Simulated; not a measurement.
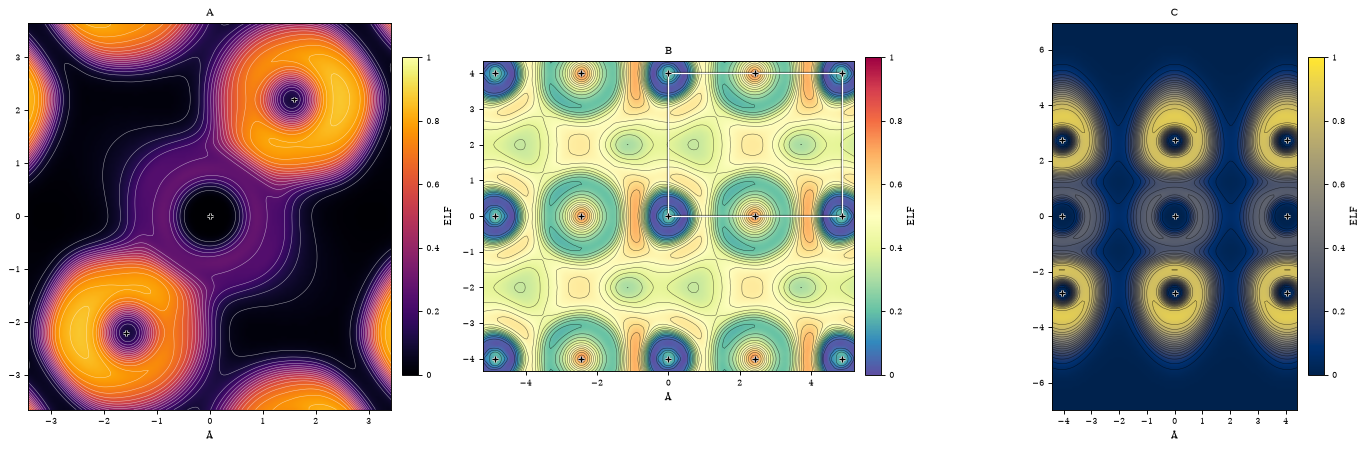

The ELF of 3 systems, each on a plane through atoms (crosses mark nuclei in the plane).

Theory: DFT PBEsol, scalar-relativistic, plane waves, PAW.

System 1: Al$_{3}$Ni$_{2}$, the (11̄0) plane of the conventional cell. Space group P-3m1; a cell that goes back to a database of computed crystals (as listed there, or changed since), not necessarily the ambient phase; computed without spin polarisation.

```xyz
5
Lattice="4.0031 0.0000 0.0000 -2.0016 3.4668 0.0000 0.0000 0.0000 4.8595" Properties=species:S:1:pos:R:3 pbc="T T T"
Al    0.0000    0.0000    0.0000
Al    0.0000    2.3112    3.1479
Al    2.0016    1.1556    1.7116
Ni    0.0000    2.3112    0.7074
Ni    2.0016    1.1556    4.1521
```

System 2: SnSe$_{2}$, the (110) plane of the conventional cell. Space group P-3m1; a cell that goes back to a database of computed crystals (as listed there, or changed since), not necessarily the ambient phase.

```cif
data_structure
_symmetry_space_group_name_H-M 'P 1'
_symmetry_Int_Tables_number 1
_cell_length_a 3.8174
_cell_length_b 3.8174
_cell_length_c 6.1547
_cell_angle_alpha 90.000
_cell_angle_beta 90.000
_cell_angle_gamma 120.000
_cell_volume 77.68
loop_
_atom_site_label
_atom_site_type_symbol
_atom_site_fract_x
_atom_site_fract_y
_atom_site_fract_z
_atom_site_occupancy
Sn1 Sn 0.00000 0.00000 0.00000 1
Se1 Se 0.66667 0.33333 0.74217 1
Se2 Se 0.33333 0.66667 0.25783 1
```

System 3: SnS (slab), the (010) plane of the calculation cell, a cut from vacuum to vacuum. 

```
CELL_PARAMETERS angstrom
4.05837 0.00000 0.00000
0.00000 4.05837 0.00000
0.00000 0.00000 22.73941
ATOMIC_POSITIONS crystal
Sn 0.00000 0.00000 0.37380
S 0.50000 0.50000 0.37380
Sn 0.50000 0.50000 0.49525
S 0.00000 0.00000 0.49570
Sn 0.00000 0.00000 0.61756
S 0.50000 0.50000 0.61577
```

**Match each panel to its system.**

Panel A is system 2, SnSe$_{2}$: the plane holds Sn and Se. Sn–Se (2.72 Å): the ELF is about 0.60 at the midpoint. Panel B is system 1, Al$_{3}$Ni$_{2}$: the plane holds Al and Ni. Al–Ni (2.42 Å): the ELF is about 0.40 at the midpoint. Panel C is system 3, SnS: the plane holds S and Sn. Sn–S (2.74 Å): the ELF peaks at about 0.85 in the valence shell of S, 0.9 Å from its nucleus, and drops to about 0.30 between the two atoms.

Wall time of the runs: PBEsol relaxation (6 atoms), 32 s on 2 threads; PBEsol cell relaxation (2 runs, 3 to 5 atoms), 57 to 85 s each on one thread. They ran on Arm Neoverse V2. Launch command of the longest: `dft run input.yaml --threads 1 --pin off --max-ram 2560MiB --backend cpu --events-out ev --progress --plain --runs-dir out`. Each time covers all that its run computed. The hosts were shared, so the times are rough. The program was a development build.
